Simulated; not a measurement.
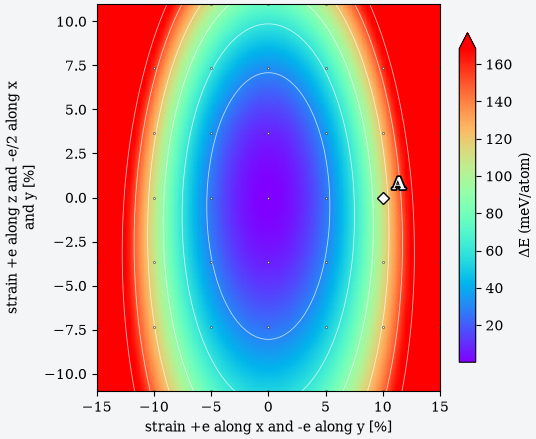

BiBrO (P4/nmm, No. 129; 6 atoms in the cell). 
- The energy is mapped over two homogeneous strains (x along [1 0 0], y along [0 1 0], z along [0 0 1] of the conventional cell).
- Coordinates scanned: (1) strain +e along x and -e along y; (2) strain +e along z and -e/2 along x and y.
- Nothing is relaxed (fractional coordinates fixed).
- The grid has 7 × 7 points; 28 points were computed and 21 follow by symmetry.
- Points are written as (first, second).
- All energies are given in meV/atom relative to the lowest grid point.
- Level of theory: DFT LDA, scalar-relativistic, plane waves, PAW. Settings: cutoff 520 eV, k-mesh 8×8×4 in the order of the run's cell vectors, gaussian smearing 0.05 eV, no spin polarisation.

In the figure: a smooth colour map with a few white contour lines, dots at the grid points, one colour for all values above the top of the scale, the point A. Between grid points the surface is interpolated.

### Is A at rest? If not, where is it pushed?

A, at (10 %, 0.0 %), is not a stationary point. The computed force is 23 meV/atom for each 1 % towards smaller values of the first coordinate and 2 meV/atom for each 1 % towards smaller values of the second coordinate.

Run time: the run behind this (6 atoms in its input) needed 10 min of wall time on 2 threads of Arm Neoverse N1. The command was `dft run input.yaml --threads 2 --pin off --max-ram 4096MiB --backend cpu --events-out ev --progress --plain --runs-dir out`. The host was shared, and the program was a development build.
